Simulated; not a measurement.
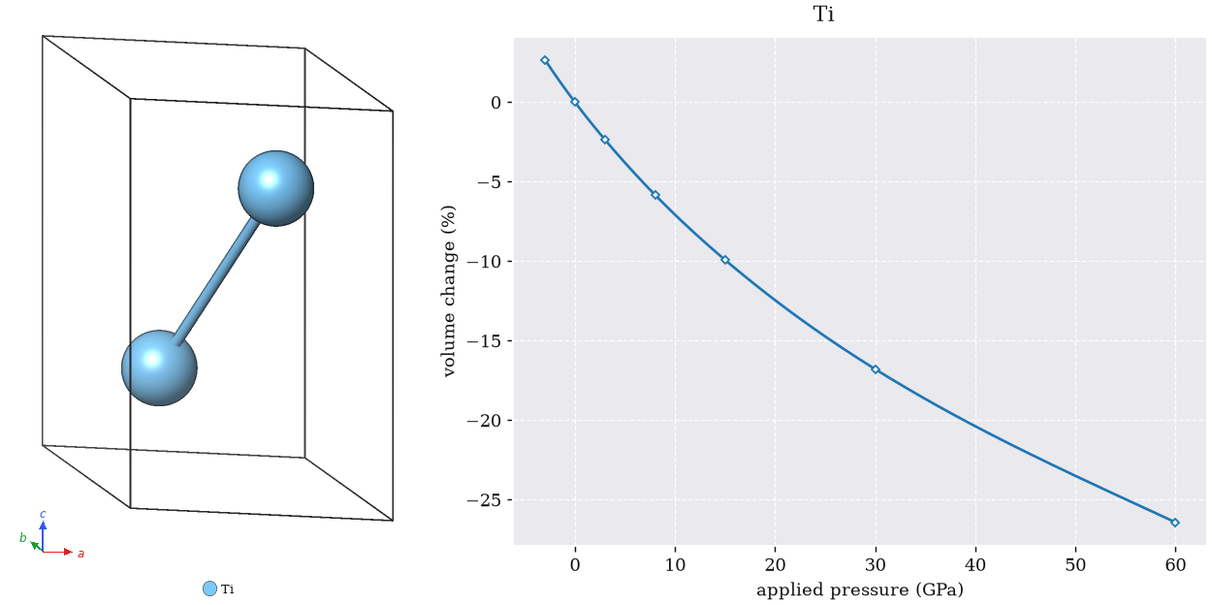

Plotted: volume change against applied pressure for Ti, space group P6_3/mmc (No. 194). The conventional cell is drawn beside the plot.

Starting cell:
```
CELL_PARAMETERS angstrom
2.90040 0.00000 0.00000
-1.45020 2.51190 0.00000
0.00000 0.00000 4.59100
ATOMIC_POSITIONS crystal
Ti 0.33333 0.66667 0.25000
Ti 0.66667 0.33333 0.75000
```

Computed with an electronic-structure code: volume, enthalpy and cell of a crystal along a series of hydrostatic pressures at zero temperature, keeping its symmetry; changes are against the given cell; the k mesh follows the cell and the gap; plane waves with PAW datasets, Γ-centred k mesh; energies extrapolated to zero smearing. Level: PBEsol, no spin polarisation.

| setting | value |
| --- | --- |
| wave cutoff | 420 eV |
| occupations | Gaussian |
| k mesh at zero pressure | 18×18×10 |
| smearing width at zero pressure | 0.1 eV |

From this curve and the settings, what does the calculation give for the change of a, change of c and enthalpy change at the same points?

The change of a falls from 0.91 % at applied pressure −3 GPa to −10.61 % at 60 GPa. The change of c falls from 0.82 % at applied pressure −3 GPa to −7.91 % at 60 GPa. The enthalpy change rises from −0.32 eV/atom at applied pressure −3 GPa to 5.28 eV/atom at 60 GPa.

```json
{"applied pressure (GPa)": "-3", "change of a (%)": "0.91", "change of c (%)": "0.82", "enthalpy change (eV/atom)": "-0.32"}
{"applied pressure (GPa)": "0", "change of a (%)": "0.00", "change of c (%)": "0.00", "enthalpy change (eV/atom)": "0.00"}
{"applied pressure (GPa)": "3", "change of a (%)": "-0.81", "change of c (%)": "-0.77", "enthalpy change (eV/atom)": "0.31"}
{"applied pressure (GPa)": "8", "change of a (%)": "-2.03", "change of c (%)": "-1.88", "enthalpy change (eV/atom)": "0.81"}
{"applied pressure (GPa)": "15", "change of a (%)": "-3.51", "change of c (%)": "-3.25", "enthalpy change (eV/atom)": "1.48"}
{"applied pressure (GPa)": "30", "change of a (%)": "-6.17", "change of c (%)": "-5.48", "enthalpy change (eV/atom)": "2.84"}
{"applied pressure (GPa)": "60", "change of a (%)": "-10.61", "change of c (%)": "-7.91", "enthalpy change (eV/atom)": "5.28"}
```

Note: far from the equilibrium volume.

Run times: 7 timed runs behind this (inputs of 2 atoms) took 12 to 20 s of wall time each (median 13 s), on one thread of Intel Xeon 6975P-C (Granite Rapids). Among them: PBEsol cell relaxation, 20 s. Launch command: `dft run input.yaml --threads 1 --pin off --max-ram 2560MiB --backend cpu --events-out ev --progress --plain --runs-dir out`. The hosts were shared with other jobs. The program was a development build.
